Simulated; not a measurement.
Given this structure:

```
CELL_PARAMETERS angstrom
4.94832 0.00000 0.00000
-2.47416 4.28537 0.00000
0.00000 0.00000 5.44110
ATOMIC_POSITIONS crystal
Si 0.47037 0.00000 0.66667
Si 0.00000 0.47037 0.33333
Si 0.52963 0.52963 0.00000
O 0.26689 0.41253 0.21443
O 0.58747 0.85436 0.88109
O 0.14564 0.73311 0.54776
O 0.41253 0.26689 0.78557
O 0.85436 0.58747 0.11891
O 0.73311 0.14564 0.45224
```

Give a crystallographic description of this input.

Answer. The structure is one of SiO₂. The lattice is primitive hexagonal and the space group P3_221 (No. 154). With Z = 3, the cell contains 3 Si, 6 O. The polyhedra are SiO4 tetrahedra; they share corners. The coordination shell of Si holds four O in a tetrahedral arrangement at 1.62 Å. O is surrounded by two Si in a bent arrangement at 1.62 Å. The bonds build a three-dimensional framework.

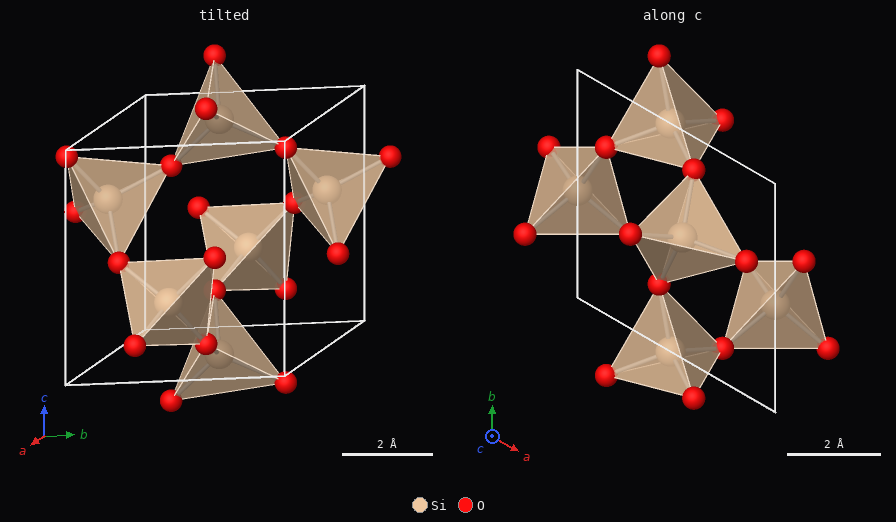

We look at a polyhedral model of the crystal slightly off an axis and along the c axis. The conventional unit cell is outlined; an atom on or near a face, edge or corner is repeated at each equivalent position. Some atoms of the next cells are drawn as well. Colours: silicon light orange, oxygen red.

The structure was taken from a structure as deposited in the Crystallography Open Database. Earlier steps of the study may have refined or changed the cell and positions. It was run through an electronic-structure code as a DFT input.

Time and hardware: the PBEsol single point behind this (9 atoms in its input) needed 4.3 s (wall time) on 2 threads of Arm Neoverse V1, with a peak memory of 0.35 GiB. Launch command: `dft run input.yaml --threads 2 --pin off --max-ram 5120MiB --backend cpu --events-out ev --progress --plain --runs-dir out`. The host was shared with other jobs. The program was a development build.
